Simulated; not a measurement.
## Geometry relaxation of ZrS2

- system: ZrS2 (P-3m1, 3 atoms in the cell)
- method: DFT PBE, scalar-relativistic, plane waves, PAW, no spin polarisation

The structure derives from a Materials Project entry.

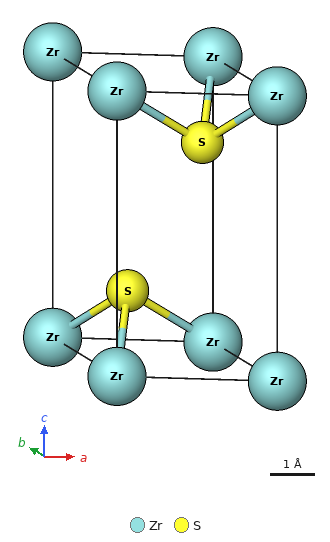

Figure 1. The structure as given in the input (ball-and-stick view of the cell of the calculation, seen slightly off an axis).

Summary:

- outcome: converged
- space group (tolerance 0.01 Å): P-3m1 (164)
- electrons treated: 24
- free energy: −5992.6537 eV
- Fermi energy: 5.579 eV
- gap on the k-point mesh: 1.14 eV
- pressure: 0.00 GPa
- final volume: 79.48 Å³
- largest force (length of the vector) at the end: 0.001 eV/Å
- final cell: a = 3.685 Å, b = 3.685 Å, c = 6.758 Å, α = 90.00°, β = 90.00°, γ = 120.00°
- hardware: 4 threads of Intel Xeon (Granite Rapids), 64 GiB of memory available, shared host
- wall time: 1.8 s (CPU time 6.2 s)
- peak memory: 0.49 GiB

The input:
```yaml
crystal:
  lattice:
    - [3.6852083116, 0.0, 0.0]
    - [-1.8426041558, 3.1914840161, 0.0]
    - [0.0, 0.0, 6.7579086874]
  atoms:
    - { symbol: Zr, position: [0.0, 0.0, 0.0] }
    - { symbol: S, position: [0.6666666667, 0.3333333333, 0.7856836291] }
    - { symbol: S, position: [0.3333333333, 0.6666666667, 0.2143163709] }
basis:
  ecutwfc: 420
kpoints:
  mp_grid: { grid: [12, 12, 4] }
hamiltonian:
  xc: pbe
scf:
  occupations: { method: gaussian, width: 0.02 }
output:
  forces: true
  stress: true
  eigenvalues: true
  write_density: true
  write_potential: true
  elf: true
  volumetric_format: npy
relax:
  adjacent_minimum: "off"
  f_tol: 0.005
  max_steps: 80
  cell: { stress_tol: 0.05 }
```

Command:
```bash
dft run input.yaml --threads 4 --pin off --max-ram 8192MiB --backend cpu --events-out ev --progress --plain --runs-dir out
```

What the program printed:
```
Engine: dft, x86_64-unknown-linux-gnu
Pseudopotentials: kind: paw
Pseudopotential: Zr, paw, valence charge 12, recommended cutoff 420 eV (normal), Zr.paw
Pseudopotential: S, paw, valence charge 6, recommended cutoff 420 eV (normal), S.paw
Functional definition: PBE
  parameter kappa = 0.804
  parameter beta = 0.06672455060314922
  exchange = pbe_x(kappa = kappa, mu = beta*pi^2/3)
  correlation = pbe_c(beta = beta)
Crystal: 3 atoms, lattice volume = 79.482 Å³
Basis set: ecut = 420 eV, 1547 PW (Γ), exchange–correlation on 50×50×96 points (8 copies of the dense FFT grid, shifted against one another)
Bands: 16, of which v1, the nominal top of the filled ones, is band 12 counted from 1 (11 counted from 0)
Symmetry: 12 space group operations
Space group: P-3m1 (ITA 164), of the structure as read, at distance tolerance 4.3e-5 Å
k-points: 69 of 576
Non-local potential: Zr, projectors of the file, l = 0: 3, l = 1: 2, l = 2: 2, l = 3: 2
Non-local potential: S, projectors of the file, l = 0: 2, l = 1: 2, l = 2: 2
PAW form: soft (Blöchl's): semilocal exchange-correlation on the pseudo side does not see the compensation charge
PAW one-centre angular grid: Zr, 590 points (default); XC on 64 Gauss nodes
PAW one-centre angular grid: S, 110 points (default); XC on 64 Gauss nodes
Initial density: superposition of atomic densities (neutral atoms: chi_scale 0, normalization atom), corrected by the library's trained network
Initial wavefunctions: pseudopotential atomic-orbital guess
Functional: x = pbe(κ = 0.804, μ = 0.2195149727645171), c = pbe(β = 0.06672455060314922)
SCF iter   1: F=—  HF=-5992.654066 eV  |F-HF|=—  |Δ(HF+E_count)|=         —  Δρ=1.24e-3  dr2=1.11e-3  ethr=1.77e-3  ⟨swp⟩=6.1  Hψ=6408  notcnv=0
preconditioner: auto → Resta (q_TF=auto, 2.235 Å⁻¹)  ε∞=5.7  [insulator: Δε(μ)=1.132 eV  Ē_g=7.694 eV  σ=0.020 eV  W_gap=1.00  n_scr=22 (ndim 8)  ℏωp=16.7 eV  f_vac=0.148  D(μ)=0.00/eV (n_scr^D=0)  ε∞_Penn≈5.7]
SCF iter   2: F=—  HF=-5992.653468 eV  |F-HF|=—  |Δ(HF+E_count)|=   5.98e-4  Δρ=6.90e-4  dr2=2.65e-4  ethr=4.60e-6  ⟨swp⟩=2.3  Hψ=2378  notcnv=0
SCF iter   3: F=—  HF=-5992.653692 eV  |F-HF|=—  |Δ(HF+E_count)|=   2.23e-4  Δρ=1.88e-4  dr2=9.87e-5  ethr=1.10e-6  ⟨swp⟩=2.1  Hψ=1611  notcnv=0
SCF iter   4: F=—  HF=-5992.653673 eV  |F-HF|=—  |Δ(HF+E_count)|=   1.84e-5  Δρ=5.95e-5  dr2=1.01e-5  ethr=4.11e-7  ⟨swp⟩=2.3  Hψ=1391  notcnv=0
SCF iter   5: F=—  HF=-5992.653681 eV  |F-HF|=—  |Δ(HF+E_count)|=   7.37e-6  Δρ=2.65e-5  dr2=8.84e-7  ethr=4.20e-8  ⟨swp⟩=2.0  Hψ=1521  notcnv=0
SCF iter   6: F=-5992.653682 eV  HF=-5992.653682 eV  |F-HF|=1.67e-8  |Δ(HF+E_count)|=   1.29e-6  Δρ=7.93e-6  dr2=9.18e-8  ethr=4.17e-10  ⟨swp⟩=7.8  Hψ=7530  notcnv=0
SCF 1 converged in 6 iterations: F = -5992.653682 eV  dr2 = 9.18e-8
  greatest PAW one-centre occupation: 0.995 electrons in one spin orbital (limit 2), on the Zr atom at site 0 (counted from 0), in its partial waves of l = 0
relax step   1: F+E_penalty+E_count = -5992.65368197 eV  Δ(F+E_penalty+E_count) = +0.000e0 eV  max|allowed force component| = 6.238e-4 eV/Å  Δτ_max = 0.0000 Å  P = +0.003 GPa  Ω = 79.482 Å³  (6 SCF iters, dr2 threshold 1.00e-7 eV, accepted)
Initial density: handed on by an earlier stage of this run
Initial wavefunctions: pseudopotential atomic-orbital guess (no wavefunctions were taken with the density)
iter 1 solved again at ethr=1.05e-7 eV; its pass at ethr=3.10e-3 eV (dr2=2.53e-5 eV) is discarded
SCF iter   1: F=—  HF=-5992.653706 eV  |F-HF|=—  |Δ(HF+E_count)|=         —  Δρ=7.91e-6  dr2=8.98e-8  ethr=1.05e-7  ⟨swp⟩=3.0  Hψ=9674  notcnv=0
preconditioner: auto → Resta (q_TF=auto, 2.235 Å⁻¹)  ε∞=5.7  [insulator: Δε(μ)=1.135 eV  Ē_g=7.693 eV  σ=0.020 eV  W_gap=1.00  n_scr=22 (ndim 8)  ℏωp=16.7 eV  f_vac=0.148  D(μ)=0.00/eV (n_scr^D=0)  ε∞_Penn≈5.7]
SCF iter   2: F=—  HF=-5992.653682 eV  |F-HF|=—  |Δ(HF+E_count)|=   2.44e-5  Δρ=4.36e-6  dr2=2.00e-8  ethr=3.74e-10  ⟨swp⟩=2.0  Hψ=1570  notcnv=0
SCF iter   3: F=—  HF=-5992.653682 eV  |F-HF|=—  |Δ(HF+E_count)|=   1.28e-8  Δρ=1.89e-6  dr2=4.88e-9  ethr=8.35e-11  ⟨swp⟩=2.2  Hψ=1575  notcnv=0
SCF iter   4: F=—  HF=-5992.653682 eV  |F-HF|=—  |Δ(HF+E_count)|=   4.49e-9  Δρ=5.51e-7  dr2=6.88e-10  ethr=2.03e-11  ⟨swp⟩=2.1  Hψ=1531  notcnv=0
SCF iter   5: F=-5992.653682 eV  HF=-5992.653682 eV  |F-HF|=3.27e-11  |Δ(HF+E_count)|=  6.87e-10  Δρ=1.31e-7  dr2=2.61e-11  ethr=1.00e-12  ⟨swp⟩=5.2  Hψ=5829  notcnv=0
SCF 2 converged in 5 iterations: F = -5992.653682 eV  dr2 = 2.61e-11
relax step   2: F+E_penalty+E_count = -5992.65368201 eV  Δ(F+E_penalty+E_count) = -4.338e-8 eV  max|allowed force component| = 6.831e-4 eV/Å  Δτ_max = 0.0000 Å  P = +0.004 GPa  Ω = 79.482 Å³  stress off target by 8.50e-3 GPa  SCF on the basis re-selected at this cell (its energy is not comparable with the rows above)  (5 SCF iters)
```

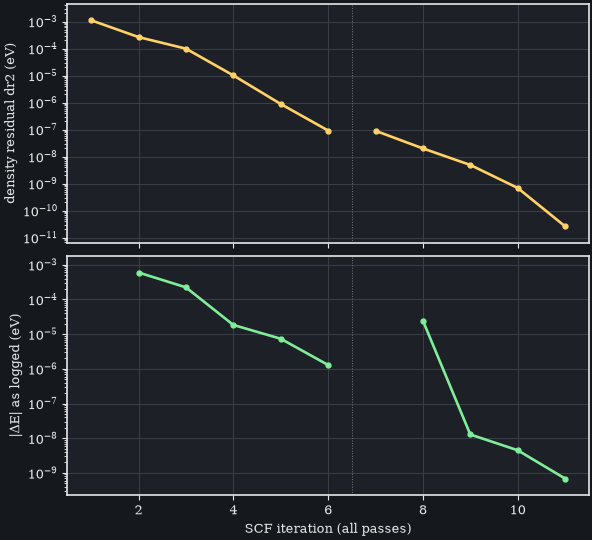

Figure 2. Convergence of the self-consistent field: density residual dr2 and size of the energy change against the SCF iteration. The dotted lines part the SCF passes of the relaxation: geometry steps, rejected trials and re-solves on a re-selected basis. The passes take 6 and 5 iterations.

```
basis re-selected at this cell: Δ(F+E_penalty+E_count) = -4.338e-8 eV, ΔP = +0.001 GPa vs the last step (what re-selecting the basis moved, of the pressure what is left beyond the Pulay correction that the steps carried, after the strain that the cell walked since its last selection, with what the two solves' SCF thresholds leave and, on support functions, any second-order correction that the steps lacked; it is no measure of the basis error at this ecutwfc). This SCF's stress stands 8.50e-3 GPa from its target on what of the cell is left free (relax.cell.stress_tol is 5.00e-2 GPa) and its largest allowed force component is 6.83e-4 eV/Å (relax.f_tol is 5.00e-3 eV/Å): within both
SCF converged after 5 iterations
Free energy (F): -5992.653682 eV
Harris-Foulkes:  -5992.653682 eV  (|F-HF|=3.27e-11)
Internal energy: -5992.653682 eV  (E = F + TS)
E sigma→0 (E₀):  -5992.653682 eV
Fermi energy:    5.578906 eV
--- Per-component energies (eV) ---
  E_band       = -210.454303
  E_kinetic    = 545.624269
  E_local      = -1709.945814  (includes V_loc(G=0)·N_el)
  E_nonlocal   = 134.501807
  E_hartree    = 637.438115
  E_xc         = -356.451356
  E_vxc        = -366.369136  (∫ρ·V_xc dr)
  E_paw        = -4153.775342  (= ΣΔE_a)
  E_vpaw       = -89.141820  (= ΣTr[D̂ρ^β])
  E_aug_tail   = 0.000027  (compensation charges beyond the density's cutoff)
  E_ewald      = -1090.045387
  E_smearing   = -0.000000  (= −TS)
  E_closure    = 0.000000  (closes the sum)
  Σ components = -5992.653682   (vs F -5992.653682, Δ=0.00e0)
--- Forces (eV/Å), atoms counted from 1 ---
  atom   1  Zr    -0.00000000     0.00000000     0.00000000
  atom   2  S      0.00000000    -0.00000000    -0.00068313
  atom   3  S      0.00000000     0.00000000     0.00068313
  max |Σ_I F_I| component: 9.25e-18 eV/Å
--- Stress (GPa, compression-positive) ---
        0.001545       0.000000       0.000000
        0.000000       0.001545      -0.000000
        0.000000      -0.000000       0.008498
  P = ⅓ Tr σ = 0.0039 GPa (0.039 kbar)
--- Band table (eV; the first three rows and the last of 69) ---
  k-point 0: bands = ["-43.8801", "-21.9337", "-21.7879", "-21.7879", "-7.3665", "-6.1611", "1.1714", "2.4005", "2.4005", "4.6136", "5.0113", "5.0113", "6.6982", "6.6982", "7.5143", "10.1902"]
  k-point 1: bands = ["-43.8801", "-21.9337", "-21.7879", "-21.7879", "-7.3433", "-6.1989", "1.3373", "2.4033", "2.4033", "4.2333", "5.0003", "5.0003", "6.6953", "6.6953", "7.6713", "10.2296"]
  k-point 2: bands = ["-43.8801", "-21.9337", "-21.7879", "-21.7879", "-7.3188", "-6.2379", "1.5368", "2.4060", "2.4060", "3.8560", "4.9894", "4.9894", "6.6924", "6.6924", "7.7840", "10.2698"]
  k-point 68: bands = ["-43.8601", "-21.9581", "-21.9581", "-21.8723", "-6.2035", "-6.2035", "1.8174", "1.8174", "2.0033", "3.2841", "3.2841", "3.4237", "7.4073", "8.1033", "8.1033", "10.4485"]
--- Relaxed structure (1 steps of the walk, 1 accepted, 1 SCFs on fresh bases) ---
  F+E_penalty+E_count = -5992.65368201 eV   max|allowed force component| = 6.831e-4 eV/Å   (the final SCF, on the basis selected at the relaxed cell)
  cell:  # Å, volume = 79.4817 Å³
    - [3.6852083116097227, 0.0, 0.0]
    - [-1.8426041558048614, 3.1914840160915796, 0.0]
    - [0.0, 0.0, 6.7579086874]
  atoms:
    - { symbol: Zr, position: [0.0, 0.0, 0.0] }
    - { symbol: S, position: [0.6666666666666666, 0.3333333333333333, 0.7856836291] }
    - { symbol: S, position: [0.3333333333333333, 0.6666666666666666, 0.2143163709] }
```

Trajectory as extended XYZ (Å, eV, eV/Å), 2 frames, from step=1 to step=2:
```
3
Lattice="3.6852 0.0000 0.0000 -1.8426 3.1915 0.0000 0.0000 0.0000 6.7579" Properties=species:S:1:pos:R:3:forces:R:3 step=1 energy=-5992.65368 pressure_GPa=0.00
Zr    0.0000    0.0000    0.0000    0.0000   0.0000   0.0000
S     1.8426    1.0638    5.3096    0.0000   0.0000  -0.0006
S     0.0000    2.1277    1.4483    0.0000   0.0000   0.0006
3
Lattice="3.6852 0.0000 0.0000 -1.8426 3.1915 0.0000 0.0000 0.0000 6.7579" Properties=species:S:1:pos:R:3:forces:R:3 step=2 energy=-5992.65368 pressure_GPa=0.00
Zr    0.0000    0.0000    0.0000    0.0000   0.0000   0.0000
S     1.8426    1.0638    5.3096    0.0000   0.0000  -0.0007
S     0.0000    2.1277    1.4483    0.0000   0.0000   0.0007
```

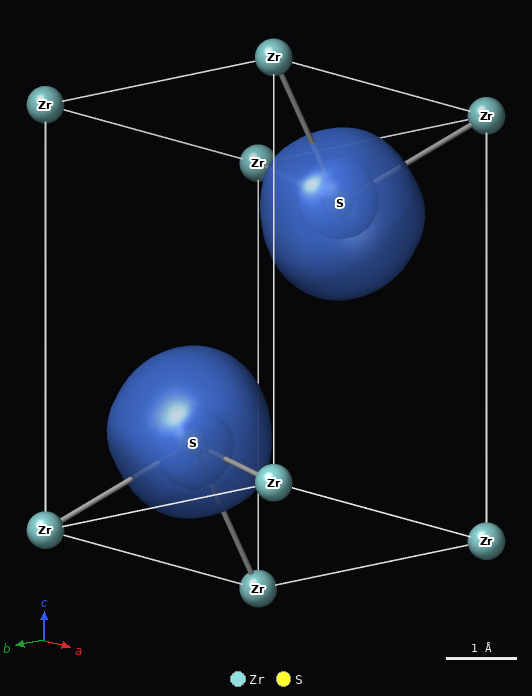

Figure 3. Isosurface of the ELF at 0.75 (blue), seen at an oblique angle. Core shells and regions of very low density are left out. Sticks mark near contacts. The outline is the cell set on symmetry axes. Values along some short contacts: Zr–S (2.57 Å): the ELF is about 0.40 at the midpoint. The fields are those of the smooth PAW valence density.

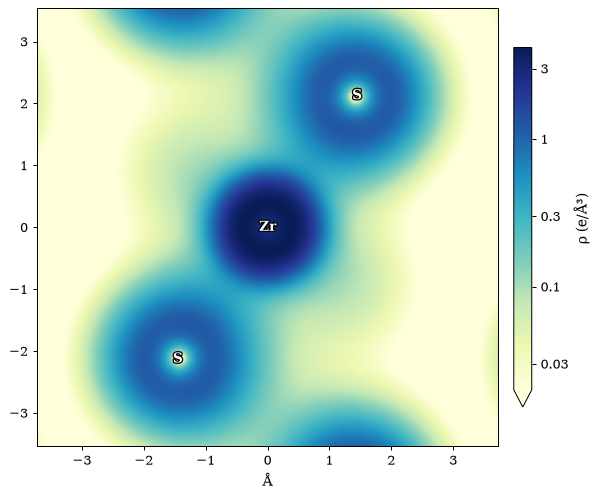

Figure 4. Valence pseudo-density on the (110) plane of the conventional cell. The section cuts through Zr and S sites. Zr–S (2.57 Å): the density is about 0.43 e/Å³ at the midpoint. Away from the nuclei the density in this plane falls to 0.003 e/Å³ at its lowest.
